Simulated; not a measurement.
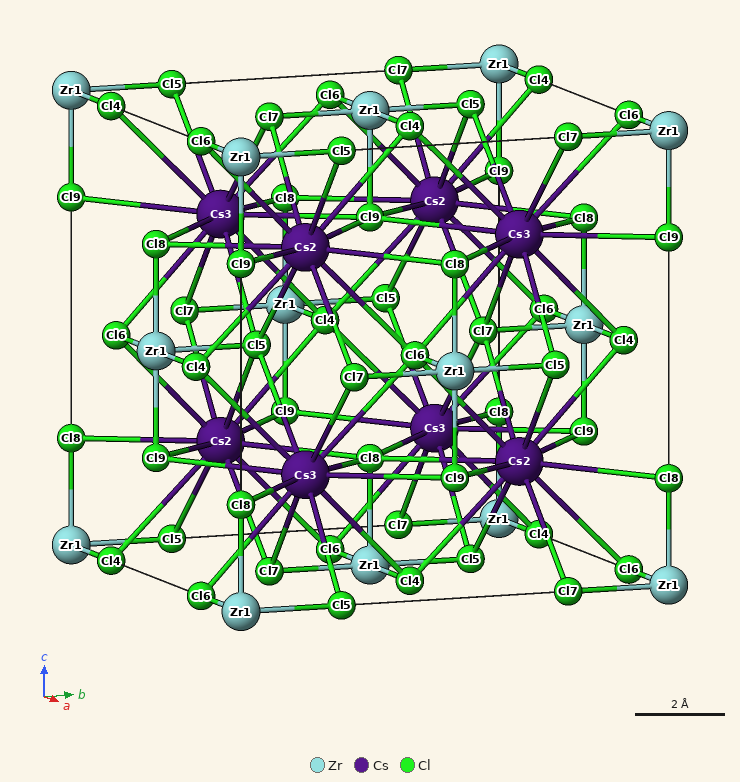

Fig. 1: The input geometry of the first run (ball-and-stick view of the cell 4 times as large as that of the calculation, set on its symmetry axes, seen slightly off an axis; atoms are numbered from 1 in the order of the input).

## Mending a single-point calculation on Cs2ZrCl6

System: Cs2ZrCl6 (Fm-3m, 9 atoms in the cell).
Method of the first run: DFT, PBE, plane waves, PAW.

The structure derives from an entry of the Crystallography Open Database. Text and figures count atoms from 1; the logs count them from 0 in places.

### Input, the first run
```yaml
crystal:
  lattice:
    - [0.0, 5.204208, 5.204208]
    - [5.204208, 0.0, 5.204208]
    - [5.204208, 5.204208, 0.0]
  atoms:
    - { symbol: Zr, position: [0.0, 0.0, 0.0] }
    - { symbol: Cs, position: [0.25, 0.25, 0.25] }
    - { symbol: Cs, position: [0.75, 0.75, 0.75] }
    - { symbol: Cl, position: [0.765, 0.235, 0.235] }
    - { symbol: Cl, position: [0.235, 0.765, 0.235] }
    - { symbol: Cl, position: [0.235, 0.765, 0.765] }
    - { symbol: Cl, position: [0.765, 0.235, 0.765] }
    - { symbol: Cl, position: [0.235, 0.235, 0.765] }
    - { symbol: Cl, position: [0.765, 0.765, 0.235] }
  symmetry: { tolerance: 0.0003 }
kpoints:
  mp_grid: { grid: [3, 3, 3], shift: [0, 0, 0] }
magnetization:
  spin_polarized: "yes please"
scf:
  occupations: { method: fermi_dirac }
  max_iter: 75
hamiltonian:
  pseudopotentials: { kind: paw }
  xc: pbe
basis:
  ecutwfc: 420
output:
  forces: true
  stress: true
  eigenvalues: true
```

Launched with:
```bash
dft run input.yaml --threads 1 --pin off --max-ram 2560MiB --backend cpu --events-out ev --progress --plain --runs-dir out
```

Hardware: 1 thread of Intel Xeon @ 2.50GHz (Skylake/Cascade Lake), 192 GiB of memory available, shared host.

### Output (the first run)
```
Error: YAML parse error: error: line 20 column 19: invalid boolean (strict mode expects true/false)
  --> <input>:20:19
   |
18 |   mp_grid: { grid: [3, 3, 3], shift: [0, 0, 0] }
19 | magnetization:
20 |   spin_polarized: "yes please"
   |                   ^ invalid boolean (strict mode expects true/false)
21 | scf:
22 |   occupations: { method: fermi_dirac }
   |
```

What should be changed in this input?

Answer. The input was spoiled on purpose: a value of the wrong type (`magnetization.spin_polarized`). The program refused the input: “YAML parse error: error: line 20 column 19: invalid boolean (strict mode expects true/false) --> <input>:20:19 | 18 | mp_grid: { grid: [3, 3, 3], shift: [0, 0, 0] } 19 | magnetization: 20 | spin_polarized: "yes please" | ^ invalid boolean (strict mode expects true/false) 21 | scf: 22 | occupations: { method: fermi_dirac } |”

A run of the same system that converges differs from this input as follows (lines with − go, lines with + come):
```diff
-  spin_polarized: "yes please"
+  spin_polarized: false
-  max_iter: 75
```

### Output, shortened to warnings, some set-up lines, iterations and results (the second run)
```
Basis set: ecut = 420 eV, 5577 PW (Γ), exchange–correlation on 100×100×100 points (8 copies of the dense FFT grid, shifted against one another)
Symmetry: 48 space group operations
k-points: 4 of 27
Initial density: superposition of atomic densities (neutral atoms: chi_scale 0, normalization atom), corrected by the library's trained network
[...]
SCF iter   1: F=—  HF=-22020.452784 eV  |F-HF|=—  |Δ(HF+E_count)|=         —  Δρ=3.25e-4  dr2=1.27e-4  ethr=1.77e-3  ⟨swp⟩=9.5  Hψ=886  notcnv=0
SCF iter   2: F=—  HF=-22020.451764 eV  |F-HF|=—  |Δ(HF+E_count)|=   1.02e-3  Δρ=1.88e-4  dr2=5.46e-5  ethr=1.76e-7  ⟨swp⟩=3.0  Hψ=401  notcnv=0  defer=1
SCF iter   3: F=—  HF=-22020.451719 eV  |F-HF|=—  |Δ(HF+E_count)|=   4.43e-5  Δρ=8.39e-5  dr2=4.42e-5  ethr=7.58e-8  ⟨swp⟩=2.0  Hψ=319  notcnv=0
SCF iter   4: F=—  HF=-22020.451714 eV  |F-HF|=—  |Δ(HF+E_count)|=   5.11e-6  Δρ=2.80e-5  dr2=1.60e-6  ethr=6.13e-8  ⟨swp⟩=2.0  Hψ=211  notcnv=0
SCF iter   5: F=—  HF=-22020.451721 eV  |F-HF|=—  |Δ(HF+E_count)|=   6.63e-6  Δρ=5.63e-6  dr2=1.12e-7  ethr=2.23e-9  ⟨swp⟩=2.0  Hψ=295  notcnv=0
SCF iter   6: F=-22020.451721 eV  HF=-22020.451721 eV  |F-HF|=5.69e-9  |Δ(HF+E_count)|=   3.38e-7  Δρ=1.33e-6  dr2=5.87e-9  ethr=1.39e-10  ⟨swp⟩=7.2  Hψ=716  notcnv=0
SCF 1 converged in 6 iterations: F = -22020.451721 eV  dr2 = 5.87e-9
SCF converged after 6 iterations
Free energy (F): -22020.451721 eV
Harris-Foulkes:  -22020.451721 eV  (|F-HF|=5.69e-9)
Internal energy: -22020.451721 eV  (E = F + TS)
E sigma→0 (E₀):  -22020.451721 eV
Entropy (-TS):   -0.000000 eV (-0.000 meV/atom)
Fermi energy:    4.152756 eV
--- Per-component energies (eV) ---
  E_band       = -428.660673
  E_kinetic    = 1588.728541
  E_local      = -3435.556519  (includes V_loc(G=0)·N_el)
  E_nonlocal   = 307.905209
  E_hartree    = 1196.148981
  E_xc         = -1156.929435
  E_vxc        = -1180.815593  (∫ρ·V_xc dr)
  E_paw        = -17041.898811  (= ΣΔE_a)
  E_vpaw       = -101.221614  (= ΣTr[D̂ρ^β])
  E_aug_tail   = 0.000556  (compensation charges beyond the density's cutoff)
  E_ewald      = -3478.850244
  E_smearing   = -0.000000  (= −TS)
  E_closure    = -0.000000  (closes the sum)
  Σ components = -22020.451721   (vs F -22020.451721, Δ=0.00e0)
--- Forces (eV/Å), atoms counted from 1 ---
  atom   1  Zr    -0.00000000     0.00000000    -0.00000000
  atom   2  Cs     0.00000000    -0.00000000    -0.00000000
  atom   3  Cs    -0.00000000     0.00000000    -0.00000000
  atom   4  Cl     0.44079411    -0.00000000    -0.00000000
  atom   5  Cl     0.00000000     0.44079411    -0.00000000
  atom   6  Cl    -0.44079411     0.00000000     0.00000000
  atom   7  Cl     0.00000000    -0.44079411    -0.00000000
  atom   8  Cl     0.00000000    -0.00000000     0.44079411
  atom   9  Cl     0.00000000     0.00000000    -0.44079411
  max |Σ_I F_I| component: 1.11e-16 eV/Å
--- Stress (GPa, compression-positive) ---
        2.252581       0.000000      -0.000000
       -0.000000       2.252581       0.000000
       -0.000000       0.000000       2.252581
  P = ⅓ Tr σ = 2.2526 GPa (22.526 kbar)
```

### The two runs side by side

| quantity | the first run | the second run |
| --- | --- | --- |
| outcome | refused | converged |
| free energy per atom (eV) | – | −2446.7169 |
| gap on the mesh (eV) | – | 3.78 |
| pressure (GPa) | – | 2.25 |
| volume per atom (Å³) | – | 31.32 |
| largest force (eV/Å) | – | 0.441 |
| SCF iterations | – | 6 |
| irreducible k-points | – | 4 |
| plane waves at Γ | – | 5577 |
